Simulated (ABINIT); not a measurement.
# Optical-spectrum calculation, with input and output: MnS (part 1 of 2)

The run: optical-spectrum calculation of MnS (2 atoms in the cell). Method and program: Kohn-Sham DFT of a periodic cell, PBE, PseudoDojo NC SR PBE v0.5 stringent, spin-polarised (ABINIT 10.8.3).

The structure derives from an entry of the Crystallography Open Database.

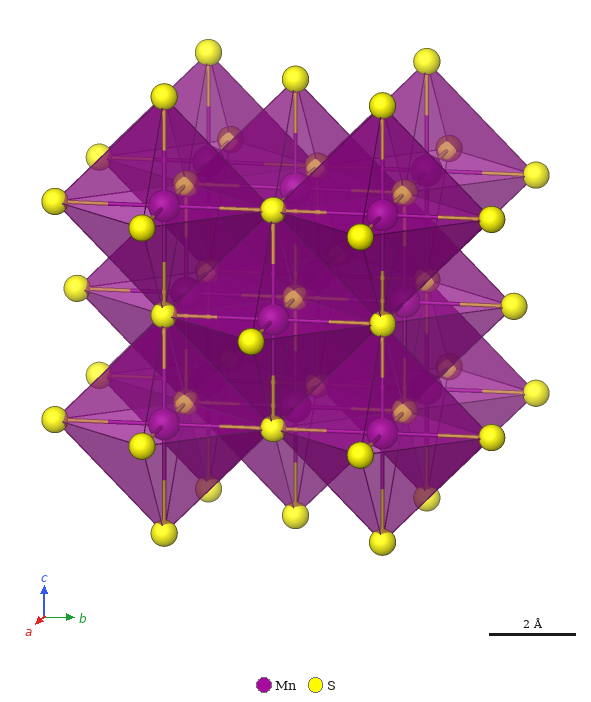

**Figure 1.** The structure (polyhedral view of the cell 4 times as large as that of the calculation, set on its symmetry axes, seen slightly off an axis; polyhedra are completed across the faces of the cell). An atom can appear more than once, as a periodic image.

The input:
```
# Datasets
ndtset 3

# Pseudopotentials
pp_dirpath "./"
pseudos "Mn.upf, S.upf"

# Structure
acell 3.6833192232 3.6833192232 3.6833192232 Angstrom
rprim
     0.0000000000     0.7071067812     0.7071067812
     0.7071067812     0.0000000000     0.7071067812
     0.7071067812     0.7071067812     0.0000000000
ntypat 2
znucl 25 16
natom 2
typat 1 2
xred
            0.0            0.0            0.0
            1/2            1/2            1/2

# Plane-wave basis
ecut 61.0

# k points
ngkpt 6 6 6
nshiftk 4
shiftk
     0.5000000000     0.5000000000     0.5000000000
     0.5000000000     0.0000000000     0.0000000000
     0.0000000000     0.5000000000     0.0000000000
     0.0000000000     0.0000000000     0.5000000000
istwfk *1

# Exchange and correlation
ixc 11

# Bands and occupations
occopt 3
tsmear 0.00183747

# Spin
nsppol 2
spinat
     0.0000000000     0.0000000000     4.0000000000
     0.0000000000     0.0000000000     0.0000000000

# SCF cycle
nstep 80

# Output
iomode 3
prteig 0
prtebands 0

# Dataset 1: ground state
nband1 16
tolvrs1 1.0e-12
prtden1 1
prtwf1 0
kptopt1 1

# Dataset 2: empty bands at fixed density
iscf2 -3
getden2 1
nband2 20
nbdbuf2 4
tolwfr2 1.0e-12
nstep2 120
prtden2 0
kptopt2 1

# Dataset 3: wave functions and velocity matrix elements in the full zone
optdriver3 8
wfk_task3 "wfk_optics_fullbz"
getwfk3 2
nband3 16
kptopt3 1
prtevk3 1
inclvkb3 2
```

File optic.abi:
```
&FILES
 ddkfile_1 = 'runo_DS3_1_EVK.nc',
 ddkfile_2 = 'runo_DS3_2_EVK.nc',
 ddkfile_3 = 'runo_DS3_3_EVK.nc',
 wfkfile = 'runo_DS3_WFK.nc'
/
&PARAMETERS
 broadening = 0.003675,
 domega = 0.002,
 maxomega = 0.8,
 scissor = 0.000000,
 tolerance = 0.002
/
&COMPUTATIONS
 num_lin_comp = 1,
 lin_comp = 11,
 num_nonlin_comp = 0
/
```

Machine: 4 threads of Arm Neoverse V2, 24 GiB of memory available, shared host.

Command:
```bash
mpirun --bind-to none -np 4 abinit run.abi > log 2>&1
optic optic.abi > optic.log 2>&1
```

Output:
```
.Version 10.8.3 of ABINIT
 DATASET    1 : space group Fm -3 m (#225); Bravais cF (face-center cubic)
================================================================================
 Values of the parameters that define the memory need for DATASET  1.
     intxc =       0    ionmov =       0      iscf =       7    lmnmax =       6
     lnmax =       6     mgfft =      50  mpssoang =       3    mqgrid =    3001
     natom =       2  nloc_mem =       1    nspden =       2   nspinor =       1
    nsppol =       2      nsym =      48    n1xccc =    2501    ntypat =       2
    occopt =       3   xclevel =       2
       mpw =        5444          nfft =      125000          nkpt =          28
================================================================================
================================================================================

 DATASET    2 : space group Fm -3 m (#225); Bravais cF (face-center cubic)
================================================================================
 Values of the parameters that define the memory need for DATASET  2.
     intxc =       0    ionmov =       0      iscf =      -3    lmnmax =       6
     lnmax =       6     mgfft =      50  mpssoang =       3    mqgrid =    3001
     natom =       2  nloc_mem =       1    nspden =       2   nspinor =       1
    nsppol =       2      nsym =      48    n1xccc =    2501    ntypat =       2
    occopt =       3   xclevel =       2
       mpw =        5444          nfft =      125000          nkpt =          28
================================================================================
================================================================================

 DATASET    3 : space group Fm -3 m (#225); Bravais cF (face-center cubic)
================================================================================
 Values of the parameters that define the memory need for DATASET  3.
     intxc =       0    ionmov =       0      iscf =       7    lmnmax =       6
     lnmax =       6     mgfft =      50  mpssoang =       3    mqgrid =    3001
     natom =       2  nloc_mem =       1    nspden =       2   nspinor =       1
    nsppol =       2      nsym =      48    n1xccc =    2501    ntypat =       2
    occopt =       3   xclevel =       2
       mpw =        5444          nfft =      125000          nkpt =          28
================================================================================
================================================================================

--------------------------------------------------------------------------------
------------- Echo of variables that govern the present computation ------------
--------------------------------------------------------------------------------
 -outvars: echo values of preprocessed input variables --------
            acell      6.9604645661E+00  6.9604645661E+00  6.9604645661E+00 Bohr
              amu      5.49380500E+01  3.20660000E+01
             ecut      6.10000000E+01 Hartree
           getden1          0
           getden2          1
           getden3          0
           getwfk1          0
           getwfk2          0
           getwfk3          2
             iscf1          7
             iscf2         -3
             iscf3          7
              ixc          11
           jdtset        1    2    3
         kptrlatt        6   -6    6     -6    6    6     -6   -6    6
          kptrlen      5.90615003E+01
            natom           2
            nband1         16
            nband2         20
            nband3         16
           nbdbuf1          0
           nbdbuf2          4
           nbdbuf3          0
           ndtset           3
            ngfft          50      50      50
             nkpt          28
           nspden           2
           nsppol           2
            nstep1         80
            nstep2        120
            nstep3         80
             nsym          48
           ntypat           2
           occopt           3
        optdriver1          0
        optdriver2          0
        optdriver3          8
           prtden1          1
           prtden2          0
           prtden3          1
        prtebands           0
           prteig           0
           prtevk1          0
           prtevk2          0
           prtevk3          1
            prtwf1          0
            prtwf2          1
            prtwf3          1
            rprim      0.0000000000E+00  7.0710678120E-01  7.0710678120E-01
                       7.0710678120E-01  0.0000000000E+00  7.0710678120E-01
                       7.0710678120E-01  7.0710678120E-01  0.0000000000E+00
           shiftk      5.00000000E-01  5.00000000E-01  5.00000000E-01
          spgroup         225
           spinat      0.0000000000E+00  0.0000000000E+00  4.0000000000E+00
                       0.0000000000E+00  0.0000000000E+00  0.0000000000E+00
           tolvrs1     1.00000000E-12
           tolvrs2     0.00000000E+00
           tolvrs3     0.00000000E+00
           tolwfr1     0.00000000E+00
           tolwfr2     1.00000000E-12
           tolwfr3     0.00000000E+00
           tsmear      1.83747000E-03 Hartree
            typat      1  2
         wfk_task1          0
         wfk_task2          0
         wfk_task3          7
           xangst      0.0000000000E+00  0.0000000000E+00  0.0000000000E+00
                       2.6045000000E+00  2.6045000000E+00  2.6045000000E+00
            xcart      0.0000000000E+00  0.0000000000E+00  0.0000000000E+00
                       4.9217916950E+00  4.9217916950E+00  4.9217916950E+00
             xred      0.0000000000E+00  0.0000000000E+00  0.0000000000E+00
                       5.0000000000E-01  5.0000000000E-01  5.0000000000E-01
            znucl       25.00000   16.00000

================================================================================

 chkinp: Checking input parameters for consistency, jdtset=   1.

 chkinp: Checking input parameters for consistency, jdtset=   2.

 chkinp: Checking input parameters for consistency, jdtset=   3.

================================================================================
== DATASET  1 ==================================================================

--- !DatasetInfo
iteration_state: {dtset: 1, }
dimensions: {natom: 2, nkpt: 28, mband: 16, nsppol: 2, nspinor: 1, nspden: 2, mpw: 5444, }
cutoff_energies: {ecut:  61.0, pawecutdg:  -1.0, }
electrons: {nelect:   2.10000000E+01, charge:   0.00000000E+00, occopt:   3.00000000E+00, tsmear:   1.83747000E-03, }
meta: {optdriver: 0, ionmov: 0, optcell: 0, iscf: 7, paral_kgb: 0, }
...

 Exchange-correlation functional for the present dataset will be:
  GGA: Perdew-Burke-Ernzerhof functional - ixc=11
  J.P.Perdew, K.Burke, M.Ernzerhof, PRL 77, 3865 (1996)

 Real(R)+Recip(G) space primitive vectors, cartesian coordinates (Bohr,Bohr^-1):
 R(1)=  0.0000000  4.9217917  4.9217917  G(1)= -0.1015890  0.1015890  0.1015890
 R(2)=  4.9217917  0.0000000  4.9217917  G(2)=  0.1015890 -0.1015890  0.1015890
 R(3)=  4.9217917  4.9217917  0.0000000  G(3)=  0.1015890  0.1015890 -0.1015890
 Unit cell volume ucvol=  2.3845129E+02 bohr^3
 Angles (23,13,12)=  6.00000000E+01  6.00000000E+01  6.00000000E+01 degrees

 getcut: wavevector=  0.0000  0.0000  0.0000  ngfft=  50  50  50
         ecut(hartree)=     61.000   => boxcut(ratio)=   2.04397

--- Pseudopotential description ------------------------------------------------
- pspini: atom type   1  psp file is ./Mn.upf
  25.00000  15.00000  171031                  znucl, zion, pspdat
12 -101130 2 -1 1464                          pspcod,pspxc,lmax,lloc,mmax
     nproj     2     2     2

- pspini: atom type   2  psp file is ./S.upf
  16.00000   6.00000  220131                  znucl, zion, pspdat
12 -101130 2 -1 1148                          pspcod,pspxc,lmax,lloc,mmax
     nproj     2     2     2

   4.78161147E+02                                ecore*ucvol(ha*bohr**3)
--------------------------------------------------------------------------------

================================================================================

--- !BeginCycle
iteration_state: {dtset: 1, }
solver: {iscf: 7, nstep: 80, nline: 4, wfoptalg: 0, }
tolerances: {tolvrs: 1.00E-12, }
...

     iter   Etot(hartree)      deltaE(h)  residm     vres2   difmagsph maxmagsph
 ETOT  1  -120.21479795889    -1.202E+02 4.900E-01 1.190E+03 2.490E+00 2.490E+00
 ETOT  2  -118.25201439898     1.963E+00 8.363E-02 4.248E+04 9.165E-01 1.573E+00
 ETOT  3  -120.63643398250    -2.384E+00 1.316E-02 3.815E+02 1.874E+00 3.448E+00
 ETOT  4  -120.65061903700    -1.419E-02 6.263E-03 1.558E+02 2.129E-01 3.661E+00
 ETOT  5  -120.65944731988    -8.828E-03 4.864E-03 1.939E+01 1.927E-01 3.853E+00
 ETOT  6  -120.66108543248    -1.638E-03 6.428E-03 5.819E-01 1.854E-01 4.039E+00
 ETOT  7  -120.66110208638    -1.665E-05 1.292E-03 1.461E-01 5.398E-03 4.044E+00
 ETOT  8  -120.66110861577    -6.529E-06 4.954E-03 6.245E-02 7.300E-03 4.052E+00
 ETOT  9  -120.66111082640    -2.211E-06 4.867E-04 2.272E-02 5.129E-03 4.057E+00
 ETOT 10  -120.66111168088    -8.545E-07 2.195E-03 2.874E-03 5.149E-04 4.056E+00
 ETOT 11  -120.66111179985    -1.190E-07 6.104E-04 2.582E-04 2.733E-04 4.056E+00
 ETOT 12  -120.66111181216    -1.231E-08 7.549E-04 2.081E-06 7.975E-05 4.057E+00
 ETOT 13  -120.66111181227    -1.085E-10 7.228E-04 1.838E-07 2.605E-05 4.057E+00
 ETOT 14  -120.66111181231    -4.709E-11 2.403E-04 3.689E-08 8.631E-06 4.057E+00
 ETOT 15  -120.66111181230     1.320E-11 7.376E-04 2.893E-10 1.693E-06 4.057E+00
 ETOT 16  -120.66111181229     7.802E-12 2.078E-04 1.074E-11 3.372E-07 4.057E+00
 ETOT 17  -120.66111181230    -6.921E-12 6.606E-04 6.454E-14 6.155E-08 4.057E+00

 At SCF step   17       vres2   =  6.45E-14 < tolvrs=  1.00E-12 =>converged.

 Cartesian components of stress tensor (hartree/bohr^3)
  sigma(1 1)=  9.48306399E-05  sigma(3 2)=  0.00000000E+00
  sigma(2 2)=  9.48306399E-05  sigma(3 1)=  0.00000000E+00
  sigma(3 3)=  9.48306399E-05  sigma(2 1)=  0.00000000E+00

--- !ResultsGS
iteration_state: {dtset: 1, }
comment   : Summary of ground state results
lattice_vectors:
- [  0.0000000,   4.9217917,   4.9217917, ]
- [  4.9217917,   0.0000000,   4.9217917, ]
- [  4.9217917,   4.9217917,   0.0000000, ]
lattice_lengths: [   6.96046,    6.96046,    6.96046, ]
lattice_angles: [ 60.000,  60.000,  60.000, ] # degrees, (23, 13, 12)
lattice_volume:   2.3845129E+02
convergence: {deltae: -6.921E-12, res2:  6.454E-14, residm:  6.606E-04, diffor: null, }
etotal    :  -1.20661112E+02
entropy   :   0.00000000E+00
fermie    :   2.84943310E-01
cartesian_stress_tensor: # hartree/bohr^3
- [  9.48306399E-05,   0.00000000E+00,   0.00000000E+00, ]
- [  0.00000000E+00,   9.48306399E-05,   0.00000000E+00, ]
- [  0.00000000E+00,   0.00000000E+00,   9.48306399E-05, ]
pressure_GPa:  -2.7900E+00
xred      :
- [  0.0000E+00,   0.0000E+00,   0.0000E+00, Mn]
- [  5.0000E-01,   5.0000E-01,   5.0000E-01,  S]
cartesian_forces: # hartree/bohr
- [ -0.00000000E+00,  -0.00000000E+00,  -0.00000000E+00, ]
- [ -0.00000000E+00,  -0.00000000E+00,  -0.00000000E+00, ]
force_length_stats: {min:   0.00000000E+00, max:   0.00000000E+00, mean:   0.00000000E+00, }
...

 Integrated electronic and magnetization densities in atomic spheres:
```
